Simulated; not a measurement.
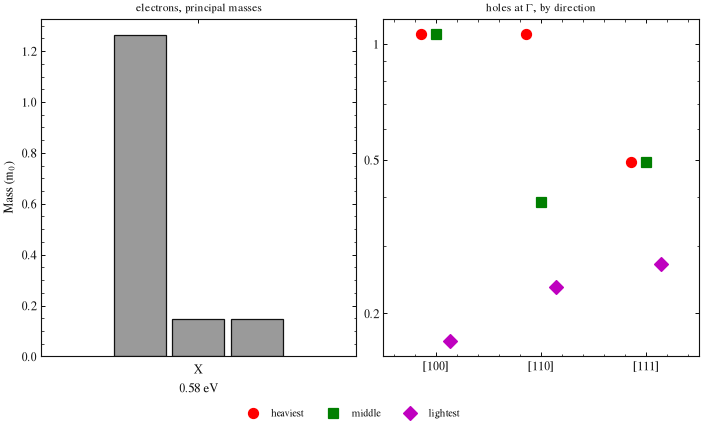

Effective masses at the band extrema of rocksalt YN, space group Fm-3m, 2 atoms in the primitive cell, in a cell relaxed beforehand (cubic a = 4.896 Å), in units of the free-electron mass, from finite differences of the levels. Left, the three principal masses of each conduction valley, with its energy above the valence top; right, the masses of the bands that meet at the valence top.

Level of theory: r2SCAN, built-in PAW set, no spin polarisation, no spin-orbit coupling, 8×8×8 k mesh, 500 eV cutoff, fixed occupations.

**What are the masses of the lowest valley?**

It lies at X, 0.58 eV above the valence top, with one mass of 1.26 and two of 0.147. Its 3 equivalent valleys give a density-of-states mass N^(2/3) (m1 m2 m3)^(1/3) = 0.626, and averaged over them a conductivity mass 3/(1/m1 + 1/m2 + 1/m3) = 0.208.

**How do the hole masses depend on direction?**

Along [100] 1.06, 1.06 and 0.17; along [110] 1.06, 0.389 and 0.234; along [111] 0.493, 0.493 and 0.268.

The PAW data sets were made with another functional. LDA, GGA and most meta-GGA functionals understate gaps. Without spin-orbit coupling the bands that meet at the top aren't the heavy and light holes of experiment. An understated gap makes light masses too light.

The run behind this (2 atoms in its input, 3 SCF iterations) needed 1.3 s (wall time) on one thread of Intel Xeon 6975P-C (Granite Rapids), with a peak memory of 0.35 GiB. Command: `dft run input.yaml --threads 1 --pin off --max-ram 3072MiB --backend cpu --events-out ev --progress --plain --runs-dir out`. The host was shared, so the time is rough. The program was a development build.
